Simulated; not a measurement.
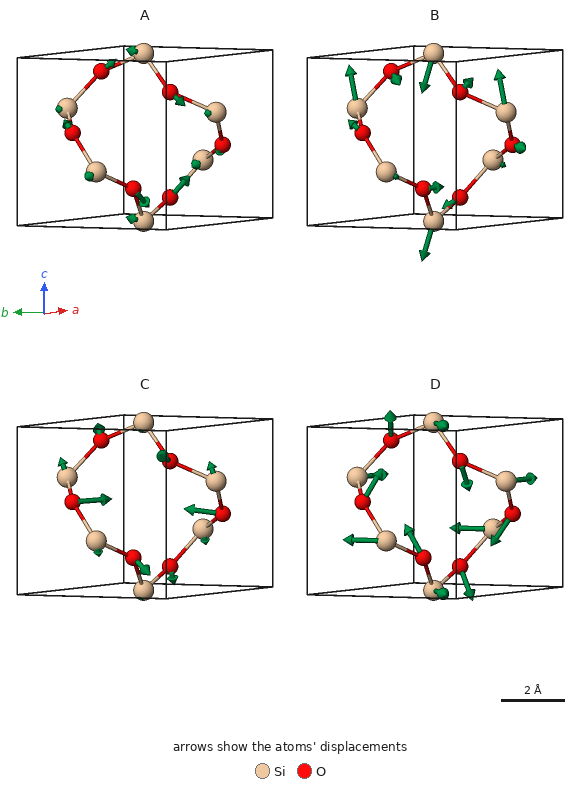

Four optical modes of crystalline SiO₂ at the zone centre, in no order (one member of each degenerate set). The green arrows are the displacements of the atoms (eigenvector over the root of the mass), of arbitrary overall length and sign. Style: ball-and-stick. Shown: the cell of the calculation, from a free direction.

The calculation used DFT r2SCAN, scalar-relativistic, plane waves, PAW. Settings: plane-wave cutoff 500 eV; k-point mesh 6 × 6 × 4; occupations gaussian; smearing width 0.05 eV; no spin polarisation.

Frequencies are those without the non-analytic (LO–TO) term.

Order them from the lowest to the highest frequency (imaginary ones first).

C (264 cm⁻¹), D (353 cm⁻¹), B (695 cm⁻¹), A (1071 cm⁻¹). C, E: It mainly bends the O–Si bonds; the kinetic energy is shared as O 90 %, Si 10 %. D, A₁: Atoms of one kind move against one another, with no net shift of any sublattice; it mainly bends the O–Si bonds; the kinetic energy is shared as Si 52 %, O 48 %. B, E: The kinetic energy is shared as Si 71 %, O 29 %. A, E: Of the bonds it mainly stretches O–Si, some lengthening while others shorten; the kinetic energy is shared as O 76 %, Si 24 %.

Cost: the r2SCAN phonon run behind this took 2.2 min on 2 threads of Intel Xeon 6975P-C (Granite Rapids), with a peak memory of 0.89 GiB. Command: `dft run input.yaml --threads 2 --pin off --max-ram 5120MiB --backend cpu --events-out ev --progress --plain --runs-dir out`. The host was shared, so the time is rough. The program was a development build.
